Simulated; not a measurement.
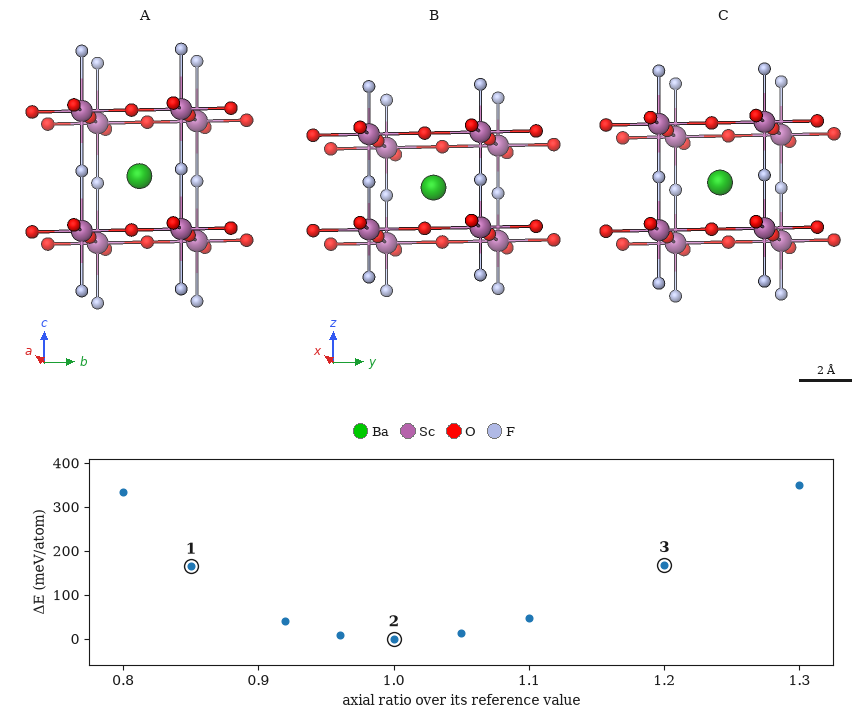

Energy scan for crystalline BaScO₂F (P4/mmm), in which the ratio of the cell's length along z to its lengths across, counted as 1 for the reference, is changed at fixed volume (a c/a path), with the atoms kept at their fractional coordinates. x, y and z are the Cartesian axes of the input. The frames are shuffled; the numbered points of the plot belong to them. Style: ball-and-stick. Shown: the cell of the calculation, along the a axis, with a slight tilt.

Level of theory: DFT PBE, scalar-relativistic, plane waves, PAW. Set-up: plane-wave cutoff 420 eV; k-point mesh 6 × 6 × 6; occupations gaussian; smearing width 0.05 eV; no spin polarisation. Energies (free energies at the smearing named) are counted from the relaxed crystal.

**Which frame belongs to which numbered point?**

Point 1 is frame B (the relative ratio 0.85, 165 meV/atom); 2 is frame C (the relative ratio 1.00, 0 meV/atom); 3 is frame A (the relative ratio 1.20, 169 meV/atom). The lowest computed point lies at the relative ratio 1.00 (0 meV/atom). The end points stand at 334 meV/atom (0.80) and 349 meV/atom (1.30). The distortion keeps the space group P4/mmm. At the relative ratio 1.30 the cell of the drawing goes a 4.192 → 3.841 Å, b 4.192 → 3.841 Å, c 4.196 → 4.998 Å.

Time and hardware: 9 of the runs behind this (PBE single point; inputs of 5 atoms) needed 2.3 to 3 s of wall time each (median 2.4 s), on one thread of Intel Xeon 6975P-C (Granite Rapids). Launch command: `dft run input.yaml --threads 1 --pin off --max-ram 2560MiB --backend cpu --events-out ev --progress --plain --runs-dir out`. The hosts were shared with other jobs. The program was a development build.
